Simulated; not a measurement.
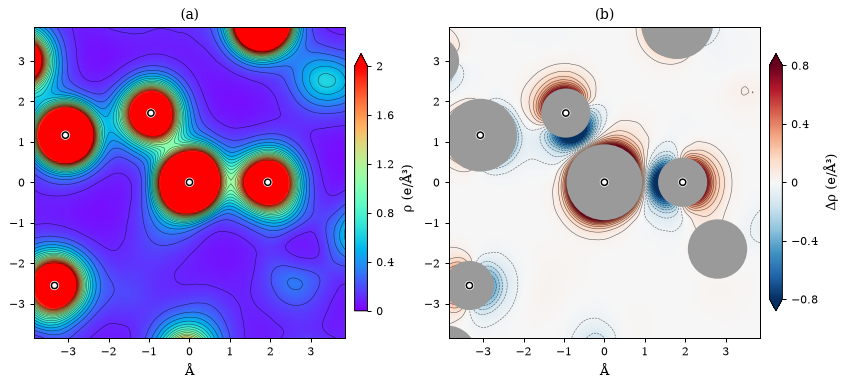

A point defect in Al2InN3, in a 48-site supercell (relaxed): (a) valence pseudo-density and (b) its difference from the perfect crystal, on a plane through the defect site (centre) and two of its neighbours; periodic copies of the defect may show near the edges. Circles mark nuclei; grey discs cover the cores in (b).

Host space group Cmc2_1; k mesh 2×2×2, Gaussian smearing of 0.05 eV; spin-polarised. The host cell comes from a database of computed structures, not from a measurement. Periodic copies of the defect are only 7.7 Å apart, so its states may overlap. The defect started at one place with small seeded moments; other sites and spin states weren't tried.

The calculation used DFT PBE, scalar-relativistic, plane waves, PAW.

Q: Which defect is it: Re on an aluminium site, an indium vacancy or interstitial H?

A: Re on an aluminium site: the site holds an atom whose density differs from that of its host twins. Counted by group (filled d shells left out), the cell holds 4 valence electrons more than the perfect one, and a moment of 0.3 μB.

Run times: 3.8 min (neutral defect) and 10 s (perfect supercell), on 4 threads of Arm Neoverse V1, on a shared host.
